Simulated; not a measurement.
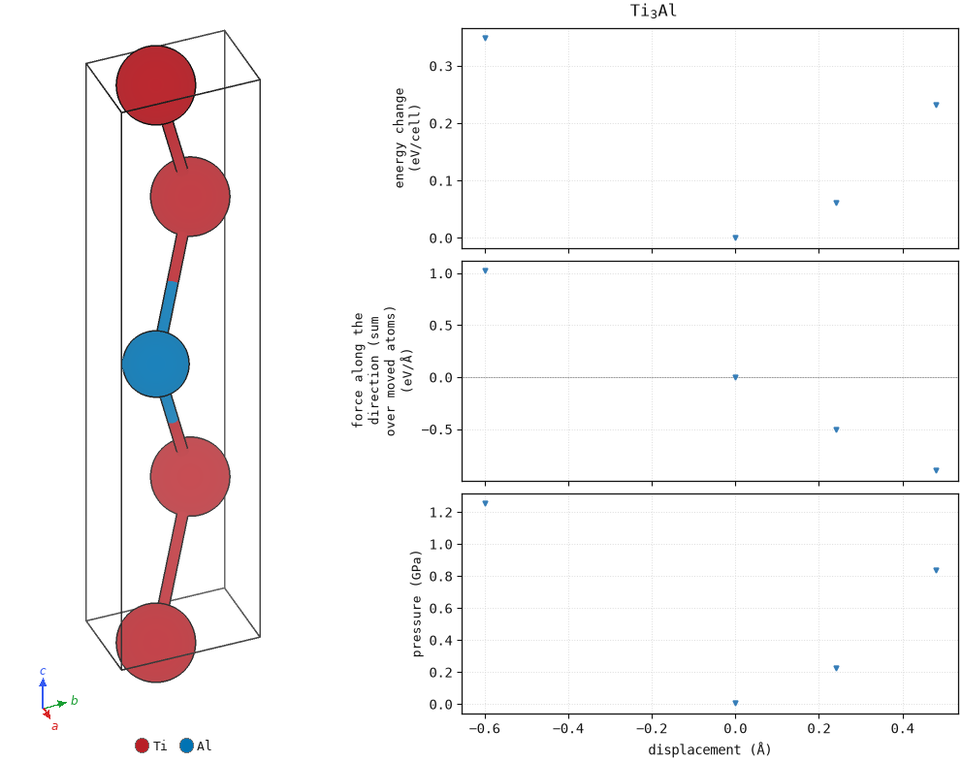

The plot gives the computed energy change, force along the direction (sum over moved atoms) and pressure against displacement for Ti₃Al, space group P-6m2 (No. 187). The cell is drawn beside the plot.

The given structure:
```
CELL_PARAMETERS angstrom
2.89578 0.00000 0.00000
-1.44789 2.50782 0.00000
0.00000 0.00000 9.13935
ATOMIC_POSITIONS crystal
Ti 0.66667 0.33333 0.00000
Ti 0.33333 0.66667 0.75118
Ti 0.33333 0.66667 0.24882
Al 0.66667 0.33333 0.50000
```

Computed with an electronic-structure code: one atom of a crystal moved along a line, all else fixed, by plane-wave density functional theory with PAW datasets, free energies less that of the undisturbed cell, pressure positive in compression; scalar-relativistic. Level: PBEsol, no spin polarisation.

wave cutoff 420 eV; k mesh 18×18×6; occupations Gaussian; smearing width 0.15 eV; k shift (0, 0, 0) (mesh steps); start relaxed; moved atom 4; direction (1, 0, 0) (Cartesian unit vector).

The points at displacement −0.36 Å and −0.12 Å are left out of the plot. What values does the calculation give there?

```tsv
displacement (Å)	energy change (eV/cell)	force along the direction (sum over moved atoms) (eV/Å)	pressure (GPa)
-0.36	0.1349	0.72	0.489
-0.12	0.0155	0.26	0.061
```

Run times: 6 of the runs behind this (PBEsol single point; inputs of 4 atoms) took 15 to 66 s of wall time each (median 50 s), on one thread of Intel Xeon Platinum 8488C (Sapphire Rapids). Launch command: `dft run input.yaml --threads 1 --pin off --max-ram 2560MiB --backend cpu --events-out ev --progress --plain --runs-dir out`. The hosts were shared, and the program was a development build.
